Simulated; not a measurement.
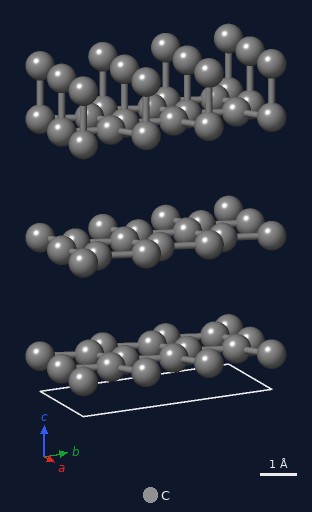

Starting structure of a slab of composition C (cut from the P6_3/mmc phase). A ball-and-stick model of the 2 × 3 repeat of the cell, outlined in the plane, without the vacuum, seen slightly off an axis.

Case: C put at a top C site. The slab is the (0 0 1) face of C with C on it. 2 atoms are held fixed.

Theory: DFT PBE+D3(BJ), scalar-relativistic, plane waves, PAW.

Input
```yaml
crystal:
  lattice:
    - [2.4649796692, 0.0, 0.0]
    - [-1.2324898346, 2.1347350134, 0.0]
    - [0.0, 0.0, 25.7384334293]
  atoms:
    - { symbol: C, position: [0.0, 0.0, 0.3302454386] }
    - { symbol: C, position: [0.3333333333, 0.6666666667, 0.3302454294] }
    - { symbol: C, position: [0.0, 0.0, 0.4611476012] }
    - { symbol: C, position: [0.6666666667, 0.3333333333, 0.4611475919] }
    - { symbol: C, position: [0.0, 0.0, 0.5920497637] }
    - { symbol: C, position: [0.3333333333, 0.6666666667, 0.5920497545] }
    - { symbol: C, position: [0.0, 0.0, 0.651105417] }
basis:
  ecutwfc: 420
kpoints:
  mp_grid: { grid: [12, 12, 1] }
hamiltonian:
  xc: pbe
  dispersion: d3bj
scf:
  occupations: { method: gaussian, width: 0.1 }
output:
  forces: true
  eigenvalues: true
  write_density: true
  write_potential: true
  elf: true
  volumetric_format: npy
relax:
  adjacent_minimum: "off"
  f_tol: 0.03
  max_steps: 70
  constraints: [{ sites: [0, 1] }]
efield:
  axis: 3
  dipole_correction: true
  ramp_width: 0.04
```

Run as
```bash
dft run input.yaml --threads 1 --pin off --max-ram 2560MiB --backend cpu --events-out ev --progress --plain --runs-dir out
```

Q: What does the optimiser find from here?

A: After 5 accepted moves (8 points after the start) the energy has fallen by 0.406 eV per cell of the calculation. The largest force component goes from 3 to 0.0017 eV/Å. The line search rejected the trial steps at points 5, 7 of the run, counted from 0. 1 step only repeated the SCF at the same geometry. The atom that moves furthest is C6 (0.21 Å along the normal (−c)). The cell stays as it was. Some distances before and after: C5–C7 1.520 → 1.611 Å, C5–C6 1.423 → 1.439 Å. Among the angles between lasting bonds that change: C6–C5–C7 90.0° → 98.5°, C6–C5–C6 120.0° → 117.9°. The run took 65 s on 1 thread of Arm Neoverse V2 (shared host), peak memory 0.34 GiB.

The end point in the same view:

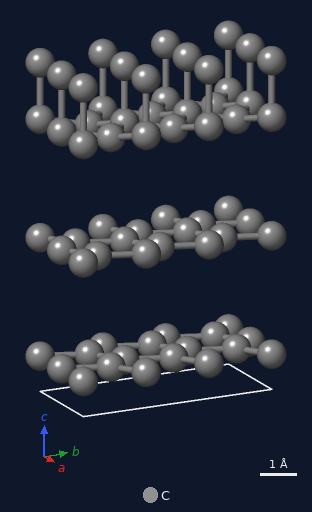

Limits of the set-up: the periodic images lie only 2.5 Å apart, so the values are limited by the cell's size.
